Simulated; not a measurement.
Band-structure calculation, with input and output: TiO

System: TiO (6 atoms in the cell).
Method: DFT PBEsol, scalar-relativistic, plane waves, PAW, no spin polarisation.

The structure derives from a Materials Project entry. Figures and captions count atoms from 1; the log counts them from 0 in places.

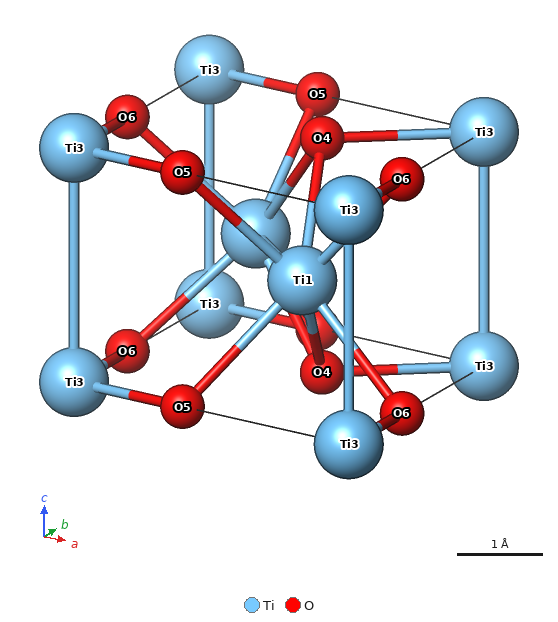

Figure 1. The structure (ball-and-stick view of the cell of the calculation, seen slightly off an axis; atoms are numbered from 1 in the order of the input). An atom can appear more than once, as a periodic image.

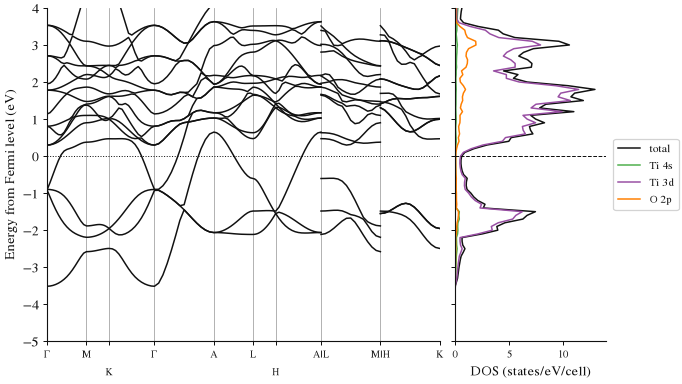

Figure 2. Band structure along Γ–M–K–Γ–A–L–H–A|L–M|H–K and density of states (projected on Löwdin-orthogonalised atomic shells), with energies from the Fermi level. Bands cross the Fermi level: a metal at this level of theory.

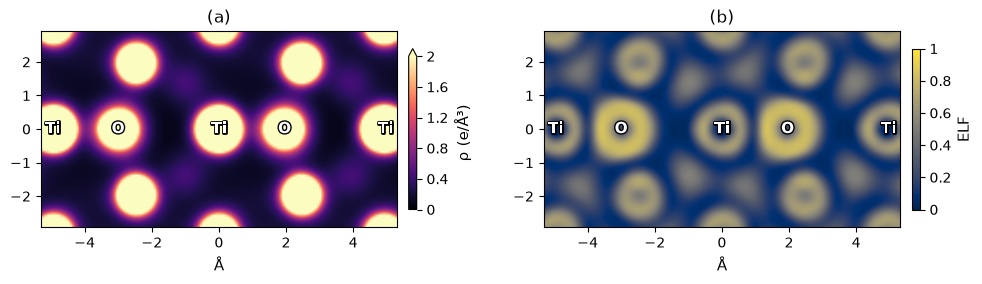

Figure 3. (a) valence charge density (pseudo); (b) electron localisation function on the (011) plane of the conventional cell. Ti–O (1.96 Å): the density is about 0.7 e/Å³ at the midpoint; the ELF is about 0.20 at the midpoint (a polar contact without a shared pair, in a metal). Away from the nuclei the density in this plane falls to 0.1 e/Å³ at its lowest. The strong features right at Ti lie inside the PAW spheres (semicore, d or f shells) and say nothing about bonding. The plotted fields are those of the smooth pseudo-waves, so they aren't physical inside the PAW spheres.

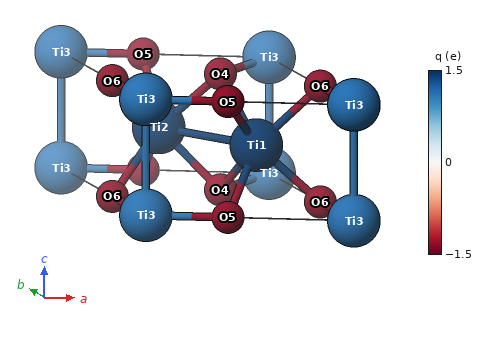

Figure 4. Bader charges, as the colour of each atom (ball-and-stick view of the cell of the calculation, seen slightly off an axis; atoms are numbered from 1 in the order of the input). By element: Ti +1.10 to +1.45 and O −1.34 e.

The input that produced these results follows, with the program's output.

## Input file
```yaml
crystal:
  lattice:
    - [4.9584399758, 0.0, 0.0]
    - [-2.4792199879, 4.2941349822, 0.0]
    - [0.0, 0.0, 2.8359676464]
  atoms:
    - { symbol: Ti, position: [0.6666666667, 0.3333333333, 0.5] }
    - { symbol: Ti, position: [0.3333333333, 0.6666666667, 0.5] }
    - { symbol: Ti, position: [0.0, 0.0, 0.0] }
    - { symbol: O, position: [0.6052948646, 0.6052948646, 0.0] }
    - { symbol: O, position: [0.3947051354, 0.0, 0.0] }
    - { symbol: O, position: [0.0, 0.3947051354, 0.0] }
basis:
  ecutwfc: 420
kpoints:
  mp_grid: { grid: [12, 12, 12] }
  band_path:
    path:
      - [[0.0, 0.0, 0.0], [0.5, 0.0, 0.0], [0.33333333, 0.33333333, 0.0], [0.0, 0.0, 0.0], [0.0, 0.0, 0.5], [0.5, 0.0, 0.5], [0.33333333, 0.33333333, 0.5], [0.0, 0.0, 0.5]]
      - [[0.5, 0.0, 0.5], [0.5, 0.0, 0.0]]
      - [[0.33333333, 0.33333333, 0.5], [0.33333333, 0.33333333, 0.0]]
    npoints: 14
hamiltonian:
  xc: pbesol
scf:
  occupations: { method: gaussian, width: 0.1 }
  n_extra_bands: 15
output:
  forces: true
  stress: true
  eigenvalues: true
  populations: true
  dos: { projected: true, de: 0.02, nscf_kmesh: { grid: [18, 18, 18] } }
  bader: true
  write_density: true
  write_potential: true
  elf: true
  volumetric_format: npy
```

Run as:
```bash
dft run input.yaml --threads 1 --pin off --max-ram 2560MiB --backend cpu --events-out ev --progress --plain --runs-dir out
```

## What the program printed
```
scf.n_extra_bands = 15 over 27 filled bands (N_el = 54.0): the run solves 42 bands
Engine: dft, aarch64-unknown-linux-gnu
Pseudopotentials: kind: paw
Pseudopotential: Ti, paw, valence charge 12, recommended cutoff 420 eV (normal), Ti.paw
Pseudopotential: O, paw, valence charge 6, recommended cutoff 420 eV (normal), O.paw
Functional definition: PBEsol
  exchange = pbesol_x
  correlation = pbesol_c
Crystal: 6 atoms, lattice volume = 60.384 Å³
Basis set: ecut = 420 eV, 1191 PW (Γ), exchange–correlation on 72×72×40 points (8 copies of the dense FFT grid, shifted against one another)
Bands: 42, of which v1, the nominal top of the filled ones, is band 27 counted from 1 (26 counted from 0)
Symmetry: 12 space group operations
Space group: P-62m (ITA 189), of the structure as read, at distance tolerance 3.9e-5 Å
k-points: 133 of 1728 (time reversal used)
Non-local potential: Ti, projectors of the file, l = 0: 3, l = 1: 2, l = 2: 3, l = 3: 1
Non-local potential: O, projectors of the file, l = 0: 2, l = 1: 2, l = 2: 1
PAW form: soft (Blöchl's): semilocal exchange-correlation on the pseudo side does not see the compensation charge
PAW frozen core: Ti, regenerated for the run's functional, and the local potential with it (the file was generated under x = pbe(κ = 0.804, μ = 0.2195149727645171), c = pbe(β = 0.06672455060314922))
PAW frozen core: O, regenerated for the run's functional, and the local potential with it (the file was generated under x = pbe(κ = 0.804, μ = 0.2195149727645171), c = pbe(β = 0.06672455060314922))
PAW one-centre angular grid: Ti, 590 points (default); XC on 64 Gauss nodes
PAW one-centre angular grid: O, 110 points (default); XC on 64 Gauss nodes
Initial density: superposition of atomic densities (neutral atoms: chi_scale 0, normalization atom), corrected by the library's trained network
Initial wavefunctions: pseudopotential atomic-orbital guess
Functional: x = pbesol(κ = 0.804, μ = 0.12345679012345678), c = pbesol(β = 0.046)
SCF iter   1: F=—  HF=-9112.859794 eV  |F-HF|=—  |Δ(HF+E_count)|=         —  Δρ=1.50e-2  dr2=1.03e-1  ethr=1.77e-3  ⟨swp⟩=5.6  Hψ=22626  notcnv=0  defer=6
preconditioner: auto → Kerker (q_TF=auto, 2.678 Å⁻¹)  [metal: Δε(μ)=0.006 eV  Ē_g=11.634 eV  σ=0.100 eV  W_gap=0.03  n_scr=26 (ndim 8)  ℏωp=26.2 eV  f_vac=0.000  D(μ)=0.66/eV (n_scr^D=0)]
SCF iter   2: F=—  HF=-9112.838703 eV  |F-HF|=—  |Δ(HF+E_count)|=   2.11e-2  Δρ=6.82e-3  dr2=2.67e-2  ethr=1.91e-4  ⟨swp⟩=2.0  Hψ=7684  notcnv=0  defer=928
SCF iter   3: F=—  HF=-9112.833536 eV  |F-HF|=—  |Δ(HF+E_count)|=   5.17e-3  Δρ=1.61e-3  dr2=2.04e-3  ethr=4.95e-5  ⟨swp⟩=2.0  Hψ=6243  notcnv=0  defer=928
SCF iter   4: F=—  HF=-9112.833197 eV  |F-HF|=—  |Δ(HF+E_count)|=   3.39e-4  Δρ=2.53e-4  dr2=3.52e-5  ethr=3.77e-6  ⟨swp⟩=2.0  Hψ=5031  notcnv=0  defer=928
SCF iter   5: F=—  HF=-9112.833097 eV  |F-HF|=—  |Δ(HF+E_count)|=   9.98e-5  Δρ=5.96e-5  dr2=1.98e-6  ethr=6.52e-8  ⟨swp⟩=2.0  Hψ=6134  notcnv=0  defer=928
SCF iter   6: F=—  HF=-9112.833097 eV  |F-HF|=—  |Δ(HF+E_count)|=   1.04e-7  Δρ=1.46e-5  dr2=1.63e-7  ethr=3.67e-9  ⟨swp⟩=2.6  Hψ=6624  notcnv=0  defer=928
SCF iter   7: F=-9112.833097 eV  HF=-9112.833097 eV  |F-HF|=5.36e-9  |Δ(HF+E_count)|=   2.45e-8  Δρ=3.44e-6  dr2=9.71e-9  ethr=1.85e-10  ⟨swp⟩=11.2  Hψ=28969  notcnv=0
SCF 1 converged in 7 iterations: F = -9112.833097 eV  dr2 = 9.71e-9
  greatest PAW one-centre occupation: 0.999 electrons in one spin orbital (limit 2), on the Ti atom at site 1 (counted from 0), in its partial waves of l = 0
NSCF: frozen V_eff on 129 k-points
NSCF: frozen V_eff on 370 k-points
SCF converged after 7 iterations
Free energy (F): -9112.833097 eV
Harris-Foulkes:  -9112.833097 eV  (|F-HF|=5.36e-9)
Internal energy: -9112.829735 eV  (E = F + TS)
E sigma→0 (E₀):  -9112.831416 eV
Entropy (-TS):   -0.003362 eV (-0.560 meV/atom)
Fermi energy:    16.412271 eV
--- Per-component energies (eV) ---
  E_band       = -345.489442
  E_kinetic    = 1353.942426
  E_local      = -2950.254678  (includes V_loc(G=0)·N_el)
  E_nonlocal   = 170.674834
  E_hartree    = 1175.350960
  E_xc         = -513.880057
  E_vxc        = -652.243954  (∫ρ·V_xc dr)
  E_paw        = -3524.776266  (= ΣΔE_a)
  E_vpaw       = -618.319135  (= ΣTr[D̂ρ^β])
  E_aug_tail   = 0.007718  (compensation charges beyond the density's cutoff)
  E_ewald      = -4824.418688
  E_core_change = 0.524017  (= ΣΔE_core)
  E_smearing   = -0.003362  (= −TS)
  E_closure    = -0.000000  (closes the sum)
  Σ components = -9112.833097   (vs F -9112.833097, Δ=0.00e0)
--- Forces (eV/Å), atoms counted from 1 ---
  atom   1  Ti     0.00000000     0.00000000     0.00000000
  atom   2  Ti    -0.00000000    -0.00000000     0.00000000
  atom   3  Ti    -0.00000000    -0.00000000     0.00000000
  atom   4  O     -0.00016747    -0.00029007     0.00000000
  atom   5  O      0.00033495    -0.00000000     0.00000000
  atom   6  O     -0.00016747     0.00029007     0.00000000
  max |Σ_I F_I| component: 1.39e-16 eV/Å
--- Stress (GPa, compression-positive) ---
       -0.003282       0.000000       0.000000
        0.000000      -0.003282       0.000000
        0.000000       0.000000      -0.003778
  P = ⅓ Tr σ = -0.0034 GPa (-0.034 kbar)
--- Band table (eV; the first three rows and the last of 133) ---
  k-point 0: bands = ["-41.6530", "-41.5638", "-41.0619", "-18.2616", "-18.2616", "-17.9362", "-17.9362", "-17.9052", "-17.8060", "-17.5948", "-17.5948", "-16.9788", "-5.8142", "-4.1746", "-4.1746", "6.8620", "8.5886", "8.5886", "9.5662", "9.5662", "9.6920", "10.3679", "10.3679", "10.7903", "12.8984", "15.4852", "15.5123", "15.5123", "16.7098", "16.7098", "17.2190", "17.2190", "17.5505", "18.1920", "18.1920", "18.3632", "19.1201", "19.1201", "19.9438", "19.9438", "24.9127", "24.9127"]
  k-point 1: bands = ["-41.6482", "-41.5596", "-41.0585", "-18.2504", "-18.2504", "-17.9548", "-17.9277", "-17.9277", "-17.8436", "-17.5956", "-17.5956", "-17.0095", "-5.7351", "-4.1918", "-4.1918", "6.9898", "8.5309", "8.5309", "9.5085", "9.5085", "9.7343", "10.3375", "10.3375", "10.3912", "13.2983", "15.4050", "15.4050", "15.6562", "16.8774", "16.8774", "17.2874", "17.2874", "17.6092", "18.1105", "18.1105", "18.4836", "19.0868", "19.0868", "19.8556", "19.8556", "25.0164", "25.0164"]
  k-point 2: bands = ["-41.6352", "-41.5480", "-41.0490", "-18.2196", "-18.2196", "-18.0881", "-17.9454", "-17.9035", "-17.9035", "-17.5985", "-17.5985", "-17.0925", "-5.5178", "-4.2396", "-4.2396", "7.3443", "8.3704", "8.3704", "9.3528", "9.3528", "9.4732", "9.9794", "10.2792", "10.2792", "14.1286", "15.2062", "15.2062", "16.1521", "17.1521", "17.1521", "17.3704", "17.3704", "17.7762", "18.0860", "18.0860", "18.8108", "18.9936", "18.9936", "19.6483", "19.6483", "25.2420", "25.2420"]
  k-point 132: bands = ["-41.5410", "-41.5410", "-41.0102", "-18.5010", "-18.5010", "-18.1442", "-17.9345", "-17.9345", "-17.7363", "-17.6172", "-17.6172", "-17.4063", "-4.6406", "-4.3811", "-4.3811", "7.8231", "7.8231", "8.1751", "8.1751", "8.4837", "8.6598", "9.2462", "10.5791", "10.5791", "14.8614", "14.8614", "14.9277", "17.7183", "17.7183", "17.8227", "17.8227", "17.8758", "18.1050", "18.4973", "18.4973", "19.5285", "19.5285", "19.6861", "19.9331", "21.0494", "24.7243", "24.7243"]
--- Löwdin populations: 6 sites ---
  site symbol       q [e]
     0     Ti     11.2274
     1     Ti     11.2274
     2     Ti     11.3978
     3      O      6.6123
     4      O      6.6123
     5      O      6.6123
  spilling = 0.005748 (of n_electrons = 54.000000)
--- Bader charges: 6 sites ---
  site symbol  charge [e]  shift [e]
     0     Ti      1.4515     0.0004
     1     Ti      1.4515     0.0004
     2     Ti      1.1026     0.0020
     3      O     -1.3352     0.0010
     4      O     -1.3352     0.0010
     5      O     -1.3352     0.0010
  estimated error of the sums over rays = 7.1e-4 e
```

## File bader_charges.tsv
```
# site	symbol	x_ang	y_ang	z_ang	partial_charge_e	electrons	volume_ang3	relative_density_drop	shared_charge_e	partial_wave_shift_e
# quadrature_error_electrons = 7.1e-4
0	Ti	2.4792	1.4314	1.4180	1.45150	20.54850	9.65	-	1.45150	0.00045
1	Ti	0.0000	2.8628	1.4180	1.45151	20.54849	9.65	-	1.45151	0.00045
2	Ti	0.0000	0.0000	0.0000	1.10256	20.89744	12.06	-	1.10256	0.00200
3	O	1.5007	2.5992	0.0000	-1.33519	9.33519	9.67	-	-1.33519	0.00096
4	O	1.9571	0.0000	0.0000	-1.33518	9.33518	9.67	-	-1.33518	0.00096
5	O	-0.9786	1.6949	0.0000	-1.33519	9.33519	9.67	-	-1.33519	0.00096
```

## File populations.tsv
```
# site	symbol	l	j	q
# orbitals = lowdin
# n_electrons = 54.000000
# spilling = 0.005748
0	Ti	0_3S	-	1.913568
0	Ti	0_4S	-	0.496880
0	Ti	1_3P	-	5.988455
0	Ti	2_3D	-	2.828516
1	Ti	0_3S	-	1.913568
1	Ti	0_4S	-	0.496880
1	Ti	1_3P	-	5.988455
1	Ti	2_3D	-	2.828516
2	Ti	0_3S	-	1.924453
2	Ti	0_4S	-	0.604419
2	Ti	1_3P	-	5.986478
2	Ti	2_3D	-	2.882497
3	O	0_2S	-	1.704473
3	O	1_2P	-	4.907825
4	O	0_2S	-	1.704473
4	O	1_2P	-	4.907825
5	O	0_2S	-	1.704473
5	O	1_2P	-	4.907825
```

## Key numbers

| quantity | value |
| --- | --- |
| outcome | converged |
| space group (tolerance 0.01 Å) | P-62m (189) |
| electrons treated | 54 |
| free energy | −9112.8331 eV |
| Fermi energy | 16.412 eV |
| gap on the k-point mesh | none (metallic) |
| pressure | 0.00 GPa |
| largest force (length of the vector) | under 0.001 eV/Å |
| hardware | 1 thread of Arm Neoverse V2, 24 GiB of memory available, shared host |
| wall time | 2.3 min |
| peak memory | 0.73 GiB |
